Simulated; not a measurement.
# Geometry relaxation, with input and output: Na

The run: geometry relaxation of Na (Im-3m, 1 atom in the cell). Method and program: DFT PBE, scalar-relativistic, plane waves, PAW, no spin polarisation.

The structure derives from a Materials Project entry. Figures and captions count atoms from 1; the log counts them from 0 in places.

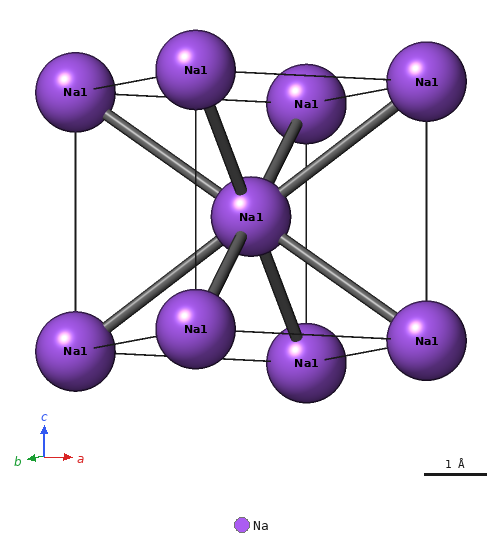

Figure 1. The starting structure (ball-and-stick view of the cell 2 times as large as that of the calculation, set on its symmetry axes, seen at an oblique angle; atoms are numbered from 1 in the order of the input).

## The input
```yaml
crystal:
  lattice:
    - [-2.1040268, 2.1040268, 2.1040268]
    - [2.1040268, -2.1040268, 2.1040268]
    - [2.1040268, 2.1040268, -2.1040268]
  atoms:
    - { symbol: Na, position: [0.0, 0.0, 0.0] }
basis:
  ecutwfc: 420
kpoints:
  mp_grid: { grid: [14, 14, 14] }
hamiltonian:
  xc: pbe
scf:
  occupations: { method: gaussian, width: 0.1 }
output:
  forces: true
  stress: true
  eigenvalues: true
  write_density: true
  write_potential: true
  elf: true
  volumetric_format: npy
relax:
  adjacent_minimum: "off"
  f_tol: 0.005
  max_steps: 80
  cell: { stress_tol: 0.05 }
```

Hardware: 4 threads of AMD EPYC (Zen 3), 189 GiB of memory available, shared host.

Launch command:
```bash
dft run input.yaml --threads 4 --pin off --max-ram 8192MiB --backend cpu --events-out ev --progress --plain --runs-dir out
```

## The program's output
```
Engine: dft, x86_64-unknown-linux-gnu
Pseudopotentials: kind: paw
Pseudopotential: Na, paw, valence charge 9, recommended cutoff 420 eV (normal), Na.paw
Functional definition: PBE
  parameter kappa = 0.804
  parameter beta = 0.06672455060314922
  exchange = pbe_x(kappa = kappa, mu = beta*pi^2/3)
  correlation = pbe_c(beta = beta)
Crystal: 1 atoms, lattice volume = 37.258 Å³
Basis set: ecut = 420 eV, 683 PW (Γ), exchange–correlation on 50×50×50 points (8 copies of the dense FFT grid, shifted against one another)
Bands: 9, of which v1, the nominal top of the filled ones, is band 5 counted from 1 (4 counted from 0)
Symmetry: 48 space group operations
Space group: Im-3m (ITA 229), of the structure as read, at distance tolerance 3.3e-5 Å
k-points: 104 of 2744
Non-local potential: Na, projectors of the file, l = 0: 3, l = 1: 2, l = 2: 1
PAW form: soft (Blöchl's): semilocal exchange-correlation on the pseudo side does not see the compensation charge
PAW one-centre angular grid: Na, 110 points (default); XC on 64 Gauss nodes
Initial density: superposition of atomic densities (neutral atoms: chi_scale 0, normalization atom), corrected by the library's trained network
Initial wavefunctions: pseudopotential atomic-orbital guess
Functional: x = pbe(κ = 0.804, μ = 0.2195149727645171), c = pbe(β = 0.06672455060314922)
SCF iter   1: F=—  HF=-1486.417254 eV  |F-HF|=—  |Δ(HF+E_count)|=         —  Δρ=4.73e-4  dr2=4.15e-5  ethr=1.77e-3  ⟨swp⟩=4.9  Hψ=5980  notcnv=0
preconditioner: auto → Kerker (q_TF=auto, 2.153 Å⁻¹)  [metal: Δε(μ)=0.081 eV  Ē_g=7.826 eV  σ=0.100 eV  W_gap=0.42  n_scr=12 (ndim 8)  ℏωp=6.1 eV  f_vac=0.000  D(μ)=0.61/eV (n_scr^D=0)]
SCF iter   2: F=—  HF=-1486.417130 eV  |F-HF|=—  |Δ(HF+E_count)|=   1.24e-4  Δρ=1.51e-4  dr2=6.14e-6  ethr=4.61e-7  ⟨swp⟩=2.2  Hψ=2261  notcnv=0
SCF iter   3: F=—  HF=-1486.417149 eV  |F-HF|=—  |Δ(HF+E_count)|=   1.87e-5  Δρ=8.26e-5  dr2=2.54e-6  ethr=6.82e-8  ⟨swp⟩=2.4  Hψ=1258  notcnv=0
SCF iter   4: F=—  HF=-1486.417155 eV  |F-HF|=—  |Δ(HF+E_count)|=   5.73e-6  Δρ=2.94e-5  dr2=3.10e-7  ethr=2.83e-8  ⟨swp⟩=2.5  Hψ=1363  notcnv=0
iter 5 did not close the SCF: its close was put off for the readings that it lacked (scf_convergence_deferred on its scf_iter line)
SCF iter   5: F=-1486.417155 eV  HF=-1486.417155 eV  |F-HF|=2.27e-8  |Δ(HF+E_count)|=   5.28e-8  Δρ=1.00e-5  dr2=1.92e-8  ethr=3.45e-9  ⟨swp⟩=2.0  Hψ=1262  notcnv=0
SCF iter   6: F=-1486.417155 eV  HF=-1486.417155 eV  |F-HF|=7.13e-10  |Δ(HF+E_count)|=   9.57e-9  Δρ=2.10e-6  dr2=8.93e-10  ethr=2.13e-10  ⟨swp⟩=5.3  Hψ=4544  notcnv=0
SCF 1 converged in 6 iterations: F = -1486.417155 eV  dr2 = 8.93e-10
  greatest PAW one-centre occupation: 0.999 electrons in one spin orbital (limit 2), on the Na atom at site 0 (counted from 0), in its partial waves of l = 0
relax step   1: F+E_penalty+E_count = -1486.41715480 eV  Δ(F+E_penalty+E_count) = +0.000e0 eV  max|allowed force component| = 0.000e0 eV/Å  Δτ_max = 0.0000 Å  P = -0.062 GPa  Ω = 37.258 Å³  (6 SCF iters, dr2 threshold 1.00e-7 eV, accepted)
Crystal: 1 atoms, lattice volume = 37.202 Å³
Initial density: handed on by an earlier stage of this run
Initial wavefunctions: those handed on with the density
iter 1 solved again at ethr=7.21e-10 eV; its pass at ethr=3.10e-3 eV (dr2=6.49e-8 eV) is discarded
SCF iter   1: F=—  HF=-1486.417175 eV  |F-HF|=—  |Δ(HF+E_count)|=         —  Δρ=6.78e-6  dr2=2.56e-8  ethr=7.21e-10  ⟨swp⟩=3.4  Hψ=9204  notcnv=0
preconditioner: auto → Kerker (q_TF=auto, 2.154 Å⁻¹)  [metal: Δε(μ)=0.081 eV  Ē_g=7.833 eV  σ=0.100 eV  W_gap=0.42  n_scr=12 (ndim 8)  ℏωp=6.1 eV  f_vac=0.000  D(μ)=0.61/eV (n_scr^D=0)]
SCF iter   2: F=—  HF=-1486.417175 eV  |F-HF|=—  |Δ(HF+E_count)|=   5.25e-8  Δρ=3.89e-6  dr2=1.07e-8  ethr=2.85e-10  ⟨swp⟩=2.0  Hψ=1269  notcnv=0
SCF iter   3: F=-1486.417175 eV  HF=-1486.417175 eV  |F-HF|=5.90e-10  |Δ(HF+E_count)|=   2.25e-9  Δρ=1.47e-6  dr2=1.60e-9  ethr=1.06e-10  ⟨swp⟩=5.5  Hψ=3283  notcnv=0
SCF 2 converged in 3 iterations: F = -1486.417175 eV  dr2 = 1.60e-9
relax step   2: F+E_penalty+E_count = -1486.41717470 eV  Δ(F+E_penalty+E_count) = -1.989e-5 eV  max|allowed force component| = 0.000e0 eV/Å  Δτ_max = 0.0000 Å  P = -0.051 GPa  Ω = 37.202 Å³  energy of the carried Pulay correction = +5.870e-7 eV  (3 SCF iters, dr2 threshold 9.52e-9 eV, accepted)
Crystal: 1 atoms, lattice volume = 36.954 Å³
iter 1 solved again at ethr=1.13e-8 eV; its pass at ethr=3.10e-3 eV (dr2=1.01e-6 eV) is discarded
SCF iter   1: F=—  HF=-1486.417217 eV  |F-HF|=—  |Δ(HF+E_count)|=         —  Δρ=2.64e-5  dr2=4.62e-7  ethr=1.13e-8  ⟨swp⟩=3.5  Hψ=9325  notcnv=0
preconditioner: auto → Kerker (q_TF=auto, 2.156 Å⁻¹)  [metal: Δε(μ)=0.081 eV  Ē_g=7.866 eV  σ=0.100 eV  W_gap=0.43  n_scr=12 (ndim 8)  ℏωp=6.1 eV  f_vac=0.000  D(μ)=0.61/eV (n_scr^D=0)]
SCF iter   2: F=—  HF=-1486.417216 eV  |F-HF|=—  |Δ(HF+E_count)|=   6.01e-7  Δρ=1.75e-5  dr2=2.16e-7  ethr=5.13e-9  ⟨swp⟩=1.0  Hψ=936  notcnv=0
SCF iter   3: F=—  HF=-1486.417216 eV  |F-HF|=—  |Δ(HF+E_count)|=   4.40e-8  Δρ=5.90e-6  dr2=1.98e-8  ethr=2.40e-9  ⟨swp⟩=1.0  Hψ=936  notcnv=0
SCF iter   4: F=-1486.417216 eV  HF=-1486.417216 eV  |F-HF|=9.06e-10  |Δ(HF+E_count)|=   6.89e-9  Δρ=1.35e-6  dr2=5.94e-10  ethr=7.11e-11  ⟨swp⟩=5.6  Hψ=3330  notcnv=0
SCF 3 converged in 4 iterations: F = -1486.417216 eV  dr2 = 5.94e-10
relax step   3: F+E_penalty+E_count = -1486.41721642 eV  Δ(F+E_penalty+E_count) = -4.172e-5 eV  max|allowed force component| = 0.000e0 eV/Å  Δτ_max = 0.0000 Å  P = +0.001 GPa  Ω = 36.954 Å³  energy of the carried Pulay correction = +3.249e-6 eV  (4 SCF iters, dr2 threshold 6.40e-9 eV, accepted)
Initial wavefunctions: pseudopotential atomic-orbital guess (no wavefunctions were taken with the density)
iter 1 solved again at ethr=3.91e-8 eV; its pass at ethr=3.10e-3 eV (dr2=3.52e-6 eV) is discarded
SCF iter   1: F=—  HF=-1486.417213 eV  |F-HF|=—  |Δ(HF+E_count)|=         —  Δρ=3.50e-6  dr2=1.20e-9  ethr=3.91e-8  ⟨swp⟩=3.6  Hψ=8683  notcnv=0
SCF iter   2: F=—  HF=-1486.417212 eV  |F-HF|=—  |Δ(HF+E_count)|=   1.24e-6  Δρ=1.75e-6  dr2=4.16e-10  ethr=1.34e-11  ⟨swp⟩=2.5  Hψ=1458  notcnv=0
SCF iter   3: F=—  HF=-1486.417212 eV  |F-HF|=—  |Δ(HF+E_count)|=  3.79e-10  Δρ=2.65e-7  dr2=4.42e-11  ethr=4.62e-12  ⟨swp⟩=1.5  Hψ=1122  notcnv=0
SCF iter   4: F=-1486.417212 eV  HF=-1486.417212 eV  |F-HF|=4.55e-13  |Δ(HF+E_count)|=  1.05e-11  Δρ=8.38e-8  dr2=3.42e-12  ethr=1.00e-12  ⟨swp⟩=5.2  Hψ=3792  notcnv=0
SCF 4 converged in 4 iterations: F = -1486.417212 eV  dr2 = 3.42e-12
relax step   4: F+E_penalty+E_count = -1486.41721215 eV  Δ(F+E_penalty+E_count) = +4.272e-6 eV  max|allowed force component| = 0.000e0 eV/Å  Δτ_max = 0.0000 Å  P = +0.001 GPa  Ω = 36.954 Å³  stress off target by 1.05e-3 GPa  SCF on the basis re-selected at this cell (its energy is not comparable with the rows above)  (4 SCF iters)
```

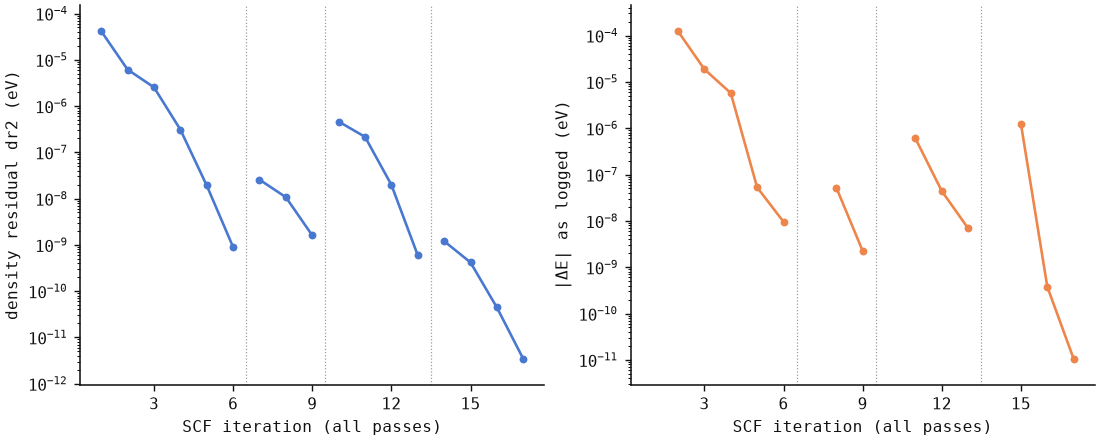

Figure 2. Convergence of the self-consistent field: density residual dr2 and size of the energy change against the SCF iteration. The dotted lines part the SCF passes of the relaxation: geometry steps, rejected trials and re-solves on a re-selected basis. The passes take 6, 3, 4 and 4 iterations.

```
basis re-selected at this cell: Δ(F+E_penalty+E_count) = +4.272e-6 eV, ΔP = +0.000 GPa vs the last step (what re-selecting the basis moved, of the pressure what is left beyond the Pulay correction that the steps carried, after the strain that the cell walked since its last selection, with what the two solves' SCF thresholds leave and, on support functions, any second-order correction that the steps lacked; it is no measure of the basis error at this ecutwfc). This SCF's stress stands 1.05e-3 GPa from its target on what of the cell is left free (relax.cell.stress_tol is 5.00e-2 GPa) and its largest allowed force component is 0.00e0 eV/Å (relax.f_tol is 5.00e-3 eV/Å): within both
SCF converged after 4 iterations
Free energy (F): -1486.417212 eV
Harris-Foulkes:  -1486.417212 eV  (|F-HF|=4.55e-13)
Internal energy: -1486.414182 eV  (E = F + TS)
E sigma→0 (E₀):  -1486.415697 eV
Entropy (-TS):   -0.003030 eV (-3.030 meV/atom)
Fermi energy:    1.728792 eV
--- Per-component energies (eV) ---
  E_band       = -240.976982
  E_kinetic    = 120.169743
  E_local      = -1441.825990  (includes V_loc(G=0)·N_el)
  E_nonlocal   = 115.109047
  E_hartree    = 527.385170
  E_xc         = -38.356269
  E_vxc        = -49.282705  (∫ρ·V_xc dr)
  E_paw        = -263.163091  (= ΣΔE_a)
  E_vpaw       = -39.917427  (= ΣTr[D̂ρ^β])
  E_aug_tail   = -0.000032  (compensation charges beyond the density's cutoff)
  E_ewald      = -505.732760
  E_smearing   = -0.003030  (= −TS)
  E_closure    = 0.000000  (closes the sum)
  Σ components = -1486.417212   (vs F -1486.417212, Δ=0.00e0)
--- Forces (eV/Å), atoms counted from 1 ---
  atom   1  Na    -0.00000000     0.00000000     0.00000000
  max |Σ_I F_I| component: 2.10e-31 eV/Å
--- Stress (GPa, compression-positive) ---
        0.001049      -0.000000      -0.000000
        0.000000       0.001049       0.000000
        0.000000       0.000000       0.001049
  P = ⅓ Tr σ = 0.0010 GPa (0.010 kbar)
--- Band table (eV; the first three rows and the last of 104) ---
  k-point 0: bands = ["-51.2415", "-23.1453", "-23.1453", "-23.1453", "-1.5278", "13.5049", "13.5049", "13.5049", "14.5073"]
  k-point 1: bands = ["-51.2414", "-23.1472", "-23.1460", "-23.1453", "-1.4378", "12.3127", "12.9258", "13.1537", "13.7788"]
  k-point 2: bands = ["-51.2411", "-23.1522", "-23.1476", "-23.1453", "-1.1688", "10.4390", "12.0750", "12.5421", "12.9480"]
  k-point 103: bands = ["-51.2379", "-23.1715", "-23.1715", "-23.1715", "6.2793", "6.2793", "6.6584", "6.6584", "6.6584"]
--- Relaxed structure (3 steps of the walk, 3 accepted, 1 SCFs on fresh bases) ---
  F+E_penalty+E_count = -1486.41721215 eV   max|allowed force component| = 0.000e0 eV/Å   (the final SCF, on the basis selected at the relaxed cell)
  cell:  # Å, volume = 36.9536 Å³
    - [-2.098290699461059, 2.098290699461059, 2.098290699461059]
    - [2.098290699461059, -2.098290699461059, 2.098290699461059]
    - [2.098290699461059, 2.098290699461059, -2.098290699461059]
  atoms:
    - { symbol: Na, position: [0.0, 0.0, 0.0] }
```

## Trajectory as extended XYZ (Å, eV, eV/Å), 4 frames, from step=1 to step=4
```
1
Lattice="-2.1040 2.1040 2.1040 2.1040 -2.1040 2.1040 2.1040 2.1040 -2.1040" Properties=species:S:1:pos:R:3:forces:R:3 step=1 energy=-1486.41716 pressure_GPa=-0.06
Na    0.0000    0.0000    0.0000    0.0000   0.0000   0.0000
1
Lattice="-2.1030 2.1030 2.1030 2.1030 -2.1030 2.1030 2.1030 2.1030 -2.1030" Properties=species:S:1:pos:R:3:forces:R:3 step=2 energy=-1486.41718 pressure_GPa=-0.05
Na    0.0000    0.0000    0.0000    0.0000   0.0000   0.0000
1
Lattice="-2.0983 2.0983 2.0983 2.0983 -2.0983 2.0983 2.0983 2.0983 -2.0983" Properties=species:S:1:pos:R:3:forces:R:3 step=3 energy=-1486.41722 pressure_GPa=0.00
Na    0.0000    0.0000    0.0000    0.0000   0.0000   0.0000
1
Lattice="-2.0983 2.0983 2.0983 2.0983 -2.0983 2.0983 2.0983 2.0983 -2.0983" Properties=species:S:1:pos:R:3:forces:R:3 step=4 energy=-1486.41721 pressure_GPa=0.00
Na    0.0000    0.0000    0.0000    0.0000   0.0000   0.0000
```

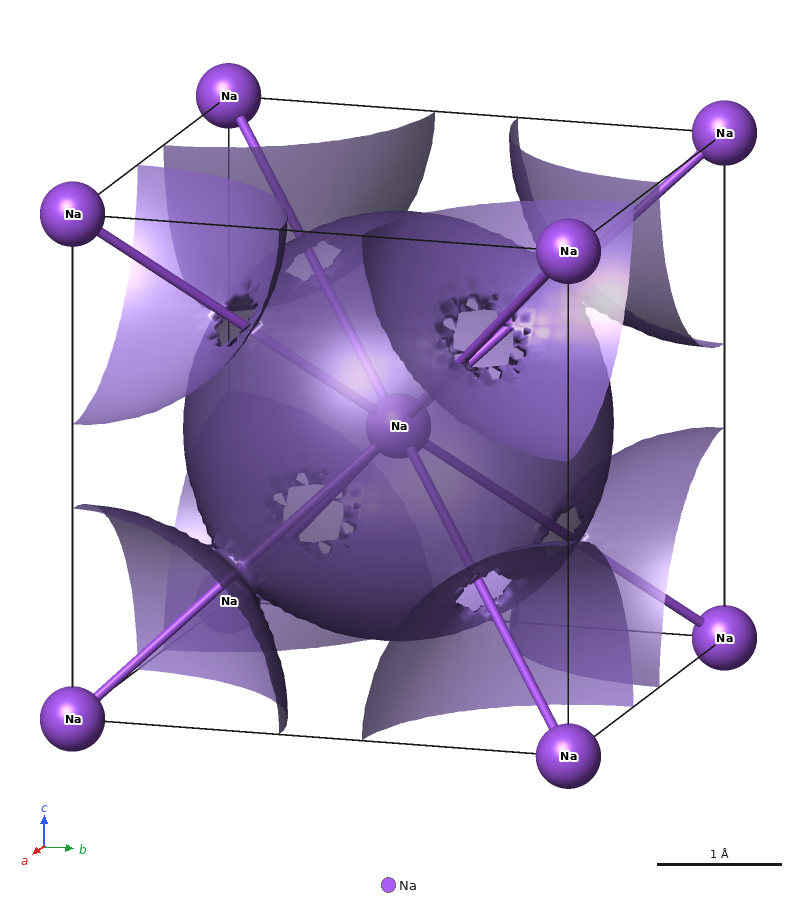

Figure 3. Isosurface of the electron localisation function at 0.4 (purple), seen slightly off an axis. Only the valence region is drawn (cores and ρ < 0.01 e/Å³ removed). Sticks mark near contacts. The outline is the cell set on symmetry axes. Values along some short contacts: The plotted fields are those of the smooth pseudo-waves, so they aren't physical inside the PAW spheres.

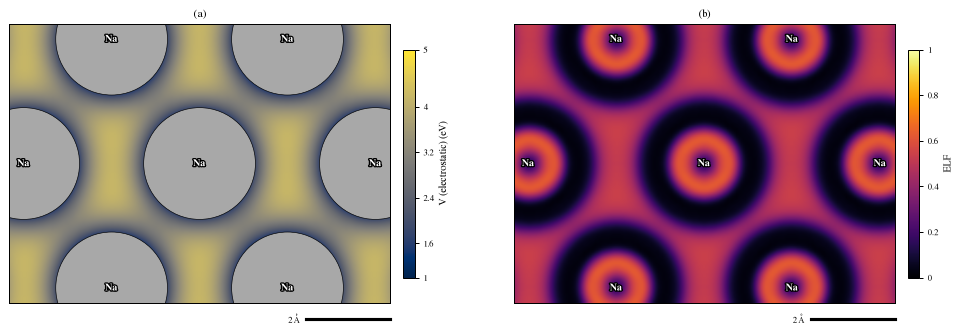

Figure 4. (a) electrostatic potential energy of an electron; (b) electron localisation function on the (110) plane of the conventional cell. Grey discs, where drawn, cover atomic cores. Atoms in the plane: Na. Na–Na (3.63 Å): the ELF is about 0.40 at the midpoint (metallic bonding. The ELF has a maximum of about 0.55 in the space between the atoms. The strong features right at Na lie inside the PAW spheres (semicore, d or f shells) and say nothing about bonding. Outside the cores the potential energy rises away from the atoms and is highest about 2.1 Å from the nearest atoms; outside the discs it spans about 2 eV, and its zero is arbitrary.

## Summary

| quantity | value |
| --- | --- |
| outcome | converged |
| space group (tolerance 0.01 Å) | Im-3m (229) |
| electrons treated | 9 |
| free energy | −1486.4172 eV |
| Fermi energy | 1.729 eV |
| gap on the k-point mesh | none (metallic) |
| pressure | 0.00 GPa |
| final volume | 36.95 Å³ |
| largest force (length of the vector) at the end | under 0.001 eV/Å |
| final cell | a = 3.634 Å, b = 3.634 Å, c = 3.634 Å, α = 109.47°, β = 109.47°, γ = 109.47° |
| wall time | 5.3 s (CPU time 14 s) |
| peak memory | 0.34 GiB |
